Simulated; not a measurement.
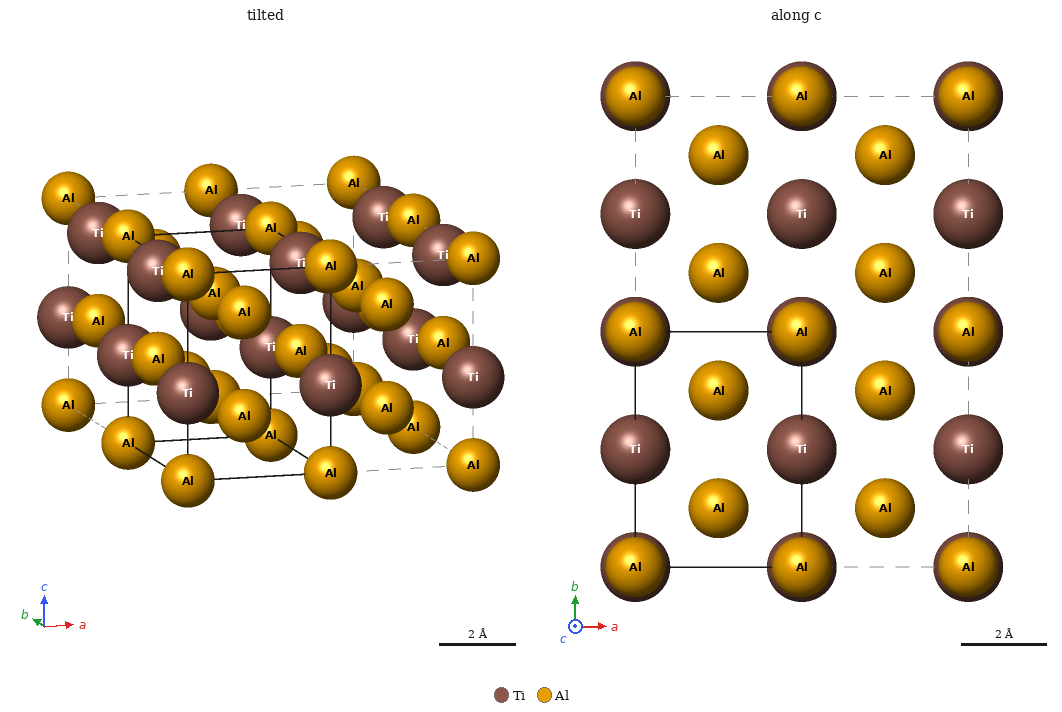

Spheres-only model, viewed slightly off an axis and along the c axis. One conventional unit cell is drawn solid; the view covers 2×2×1 cells.

TiAl3, space group Amm2 (No. 38), a = 3.96 Å, b = 5.59 Å, c = 5.59 Å, α = 90.00°, β = 90.00°, γ = 90.00°.

Results below were computed with DFT r2SCAN, scalar-relativistic, plane waves, PAW; the settings were plane-wave cutoff 500 eV, k-points about 0.13 Å⁻¹ apart, Gaussian smearing of 0.15 eV, no spin polarisation.

What is the band gap, if any?

No gap: in this calculation bands cross the Fermi level.

Would the cell expand or shrink if it could?

The computed pressure is 6.2 GPa (compressed: it would expand). The stress isn't hydrostatic: its largest component is 6.7 GPa in size.

Origin of the cell: a structure listed in the Materials Project. The cell was then strained or its atoms displaced on purpose. The program was used for an electronic-structure calculation on it.

At this level of theory the run's own cell isn't at rest (compressed, at 6 GPa and forces up to 4.8 eV/Å), so its distances can differ from those at equilibrium, the more so the softer the solid.

The r2SCAN single point behind this (4 atoms in its input) needed 19 s of wall time on 2 threads of Intel Xeon Platinum 8488C (Sapphire Rapids), with a peak memory of 0.8 GiB. The command was `dft run input.yaml --threads 2 --pin off --max-ram 5120MiB --backend cpu --events-out ev --progress --plain --runs-dir out`. The host was shared, and the program was a development build.
